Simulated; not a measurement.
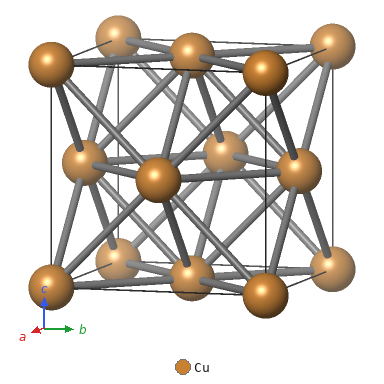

System: Cu, space group Fm-3m (No. 225). The picture shows the conventional cell.

The given structure:
```
CELL_PARAMETERS angstrom
0.00000 1.81490 1.81490
1.81490 0.00000 1.81490
1.81490 1.81490 0.00000
ATOMIC_POSITIONS crystal
Cu 0.00000 0.00000 0.00000
```

One of the inputs:
```
crystal:
  lattice:
    - [0.0, 1.7947423036, 1.7947423036]
    - [1.7947423036, 0.0, 1.7947423036]
    - [1.7947423036, 1.7947423036, 0.0]
  atoms:
    - { symbol: Cu, position: [0.0, 0.0, 0.0] }
basis:
  ecutwfc: 420
kpoints:
  mp_grid: { grid: [20, 20, 20] }
hamiltonian:
  xc: pbe
scf:
  occupations: { method: gaussian, width: 0.1 }
output:
  forces: true
  stress: true
  eigenvalues: true
relax:
  adjacent_minimum: "off"
  f_tol: 0.008
  max_steps: 50
  cell: { stress_tol: 0.08, p_target: 5.0 }
```

Launched with:
```bash
dft run input.yaml --threads 1 --pin off --max-ram 2560MiB --backend cpu --events-out ev --progress --plain --runs-dir out
```

How it was computed, with an electronic-structure code: volume, enthalpy and cell of a crystal along a series of hydrostatic pressures at zero temperature, keeping its symmetry; changes are against the given cell; the k mesh follows the cell and the gap; plane waves with PAW datasets, Γ-centred k mesh; energies extrapolated to zero smearing. Level: PBE, no spin polarisation.

wave cutoff 420 eV; occupations Gaussian; k mesh at zero pressure 20×20×20; smearing width at zero pressure 0.1 eV.

The change of b equals the change of a; the change of c equals the change of a.

Predict the volume change, change of a and enthalpy change against applied pressure. The applied pressure takes the values −2, 0, 2, 5, 10, 20, 40 GPa.

The volume change falls from 1.48 % at applied pressure −2 GPa to −16.53 % at 40 GPa. The change of a falls from 0.49 % at applied pressure −2 GPa to −5.84 % at 40 GPa. The enthalpy change rises from −0.15 eV/atom at applied pressure −2 GPa to 2.70 eV/atom at 40 GPa. The solid is metallic at every point.

| applied pressure (GPa) | volume change (%) | change of a (%) | enthalpy change (eV/atom) |
| --- | --- | --- | --- |
| −2 | 1.48 | 0.49 | −0.15 |
| 0 | 0.00 | 0.00 | 0.00 |
| 2 | −1.36 | −0.46 | 0.15 |
| 5 | −3.26 | −1.10 | 0.37 |
| 10 | −5.91 | −2.01 | 0.72 |
| 20 | −10.25 | −3.54 | 1.41 |
| 40 | −16.53 | −5.84 | 2.70 |

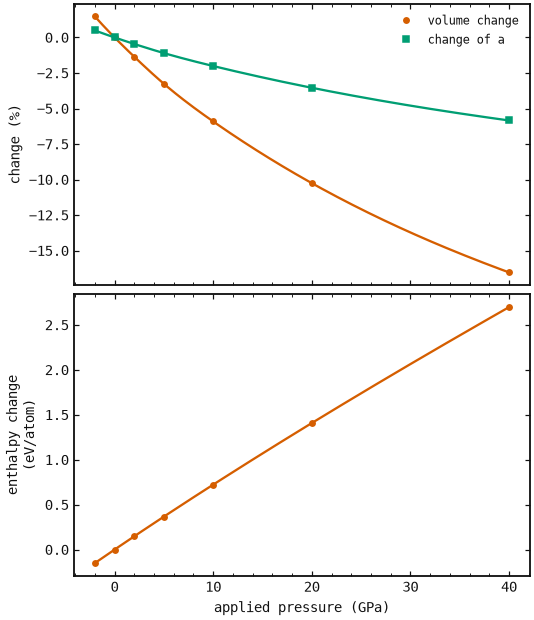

Time and hardware: 7 timed runs behind this took 7.4 to 11 s of wall time each (median 9.8 s), on one thread of Arm Neoverse V2 or Intel Xeon 6975P-C (Granite Rapids). For example: PBE cell relaxation, 11 s. The hosts were shared, and the program was a development build.
